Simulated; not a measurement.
System: ZrS₂, space group P-3m1 (No. 164).

Input file:
```
crystal:
  lattice:
    - [3.6334705983, 0.0, 0.0]
    - [-1.8167352991, 3.1466778421, 0.0]
    - [0.0, 0.0, 5.9850699409]
  atoms:
    - { symbol: Zr, position: [0.0, 0.0, 0.0] }
    - { symbol: S, position: [0.3333333333, 0.6666666667, 0.2424564578] }
    - { symbol: S, position: [0.6666666667, 0.3333333333, 0.7575435422] }
basis:
  ecutwfc: 420
kpoints:
  mp_grid: { grid: [12, 12, 6] }
hamiltonian:
  xc: pbesol
scf:
  occupations: { method: fixed }
output:
  eigenvalues: true
phonons:
  method: dfpt
  dielectric: true
  rigid_motions: translations
  eigenvectors: true
```

Run as:
```bash
dft run input.yaml --threads 1 --pin off --max-ram 3072MiB --backend cpu --events-out ev --progress --plain --runs-dir out
```

How it was computed, with an electronic-structure code: infrared-active and silent optical phonons at the zone centre of an insulator with atoms at rest in the given cell, intensity summed over the level, zero macroscopic field, imaginary frequencies are negative; PAW. Level: PBEsol, no spin polarisation.

wave cutoff 420 eV; k mesh 12×12×6; occupations fixed; volume relative to the relaxed cell 1.02.

Describe the result: the infrared spectrum of the zone-centre phonons.

The strongest infrared line is at 158.0 cm⁻¹, and no other reaches 6 % of it.

| frequency (cm⁻¹) | degeneracy | infrared ((D/Å)²/amu) |
| --- | --- | --- |
| 158.0 | 2 | 60.1 |
| 249.4 | 2 | 0 |
| 310.5 | 1 | 0 |
| 322.6 | 1 | 2.1 |

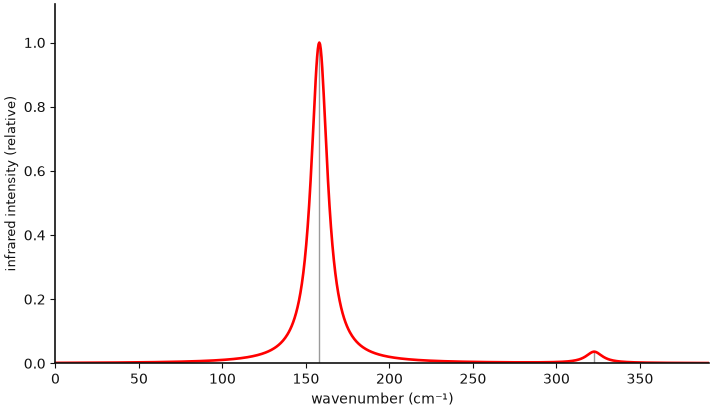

Lines are broadened by Lorentzians of 12 cm⁻¹ full width; the spectrum is scaled to its strongest line. These are zero-field (TO) frequencies; inactive modes don't show.

Time and hardware: the PBEsol phonon run behind this needed 2.1 min on one thread of AMD EPYC 9R45 (Zen 5), with a peak memory of 1.4 GiB. The host was shared with other jobs. The program was a development build.
